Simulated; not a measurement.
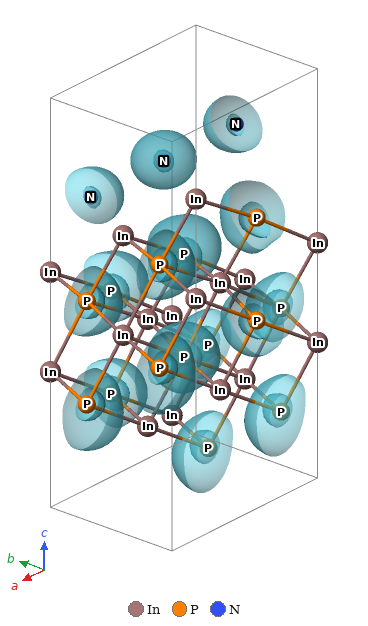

In$_{4}$P$_{4}$N (slab). Isosurface of the ELF at 0.65 (cyan), seen at an oblique angle. Core shells and regions of very low density are left out. Sticks mark near contacts.

Not relaxed (largest force component 0.8 eV/Å); computed without spin polarisation.

The calculation used DFT PBEsol, scalar-relativistic, plane waves, PAW.

In a PAW calculation such maps are meaningful between the atoms, not at the nuclei.

**What do the ELF domains correspond to?**

The ELF exceeds this value in one region wrapped around N (its valence shell) and four regions wrapped around P (the valence shell of each), counted in one cell of 9 atoms. Counts are for one cell; the picture repeats the cell along the surface. Profiles from the grid: In–P (2.62 Å): the ELF peaks at about 0.85 in the valence shell of P, 0.9 Å from its nucleus, and is about 0.50 at the midpoint. P–N (3.39 Å): the ELF is about 0.15 at the midpoint; no shared electron pair shows on this line.

Time and hardware: the PBEsol single point behind this (9 atoms in its input) took 22 s on 4 threads of Arm Neoverse V1, with a peak memory of 1.1 GiB. The host was shared, and the program was a development build.
